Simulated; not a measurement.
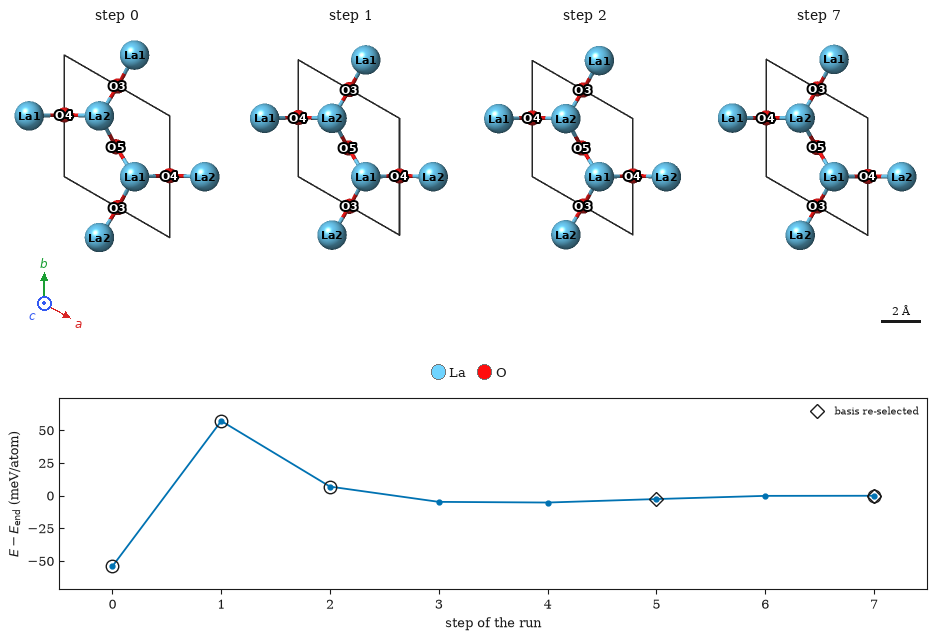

Frames of a relaxation of solid La$_{2}$O$_{3}$ (set up in P-62m), marked on the history of the run. Style: ball-and-stick. Shown: the cell of the calculation, along the c axis.

The run lets cell and atoms move.

The calculation used Kohn-Sham DFT of a periodic cell, PBEsol, built-in PAW.

Input file:
```yaml
crystal:
  lattice:
    - [6.2667802772, 0.0, 0.0]
    - [-3.1333901386, 5.42719092, 0.0]
    - [0.0, 0.0, 3.299766]
  atoms:
    - { symbol: La, position: [0.6666666667, 0.3333333333, 0.5] }
    - { symbol: La, position: [0.3333333333, 0.6666666667, 0.5] }
    - { symbol: O, position: [0.50801399, 0.0, 0.0] }
    - { symbol: O, position: [0.0, 0.50801399, 0.0] }
    - { symbol: O, position: [0.49198601, 0.49198601, 0.0] }
hamiltonian:
  xc: pbesol
  pseudopotentials: { kind: paw }
kpoints:
  mp_grid: { grid: [4, 4, 6] }
scf:
  occupations: { method: fermi_dirac, width: 0.05 }
output:
  forces: true
  stress: true
  eigenvalues: true
relax:
  f_tol: 0.01
  max_steps: 40
  cell: { stress_tol: 0.05, p_target: 10.0 }
```

Launched with:
```bash
dft run input.yaml --threads 2 --pin off --max-ram 5632MiB --backend cpu --events-out ev --progress --plain --runs-dir out
```

### Describe the path.

After 5 accepted moves (7 points after the start) the energy has risen by 53.9 meV per atom. With the target pressure of 10 GPa, the enthalpy E + pV changes by −75.9 meV per atom. The largest force component goes from 0.061 to 0.00086 eV/Å. The pressure goes from −1.06 to 9.99 GPa. At 2 points the geometry stayed and the basis and grid were re-selected for the new cell (energy shift of 2.7 meV per atom at most each time). The largest moves relative to the cell, 0.037 Å, are those of O3, O4 and O5. O3 goes along −a. La stays in place. The volume changes by −9.3 %, with a = b 6.267 → 6.043 Å (−3.6 %), c 3.300 → 3.220 Å (−2.4 %). Among the contacts that change: La1–La2 3.618 → 3.489 Å, La1–La1 3.300 → 3.220 Å, La1–O3 2.449 → 2.374 Å. The space group stays P-62m (No. 189). Energy changes below include the shifts from bases selected anew. From step 0 to 1: volume −12.3 %, energy +111 meV per atom. From step 1 to 2: volume +3.1 %, energy −50.2 meV per atom. From step 2 to 7: O atoms move most (0.03 Å), volume +0.4 %, energy −7.0 meV per atom.

| step | E − E(0), meV/atom | largest force component, eV/Å | pressure, GPa | volume, Å³/atom | note |
| --- | --- | --- | --- | --- | --- |
| 0 | 0.00 | 0.0613 | -1.06 | 22.446 |  |
| 1 | 111.13 | 0.0175 | 16.49 | 19.691 |  |
| 2 | 60.92 | 0.0010 | 9.33 | 20.292 |  |
| 3 | 49.25 | 0.0040 | 10.20 | 20.401 |  |
| 4 | 48.74 | 0.0019 | 10.01 | 20.407 |  |
| 5 | 51.40 | 0.0020 | 9.74 | 20.407 | same geometry, new basis |
| 6 | 53.84 | 0.0009 | 10.00 | 20.365 |  |
| 7 | 53.92 | 0.0009 | 9.99 | 20.365 | same geometry, new basis |

Time and hardware: the PBEsol cell relaxation behind this (5 atoms in its input) took 26 s (wall time) on 2 threads of Intel Xeon at 2.7 GHz, with a peak memory of 0.41 GiB. The host was shared, and the program was a development build.
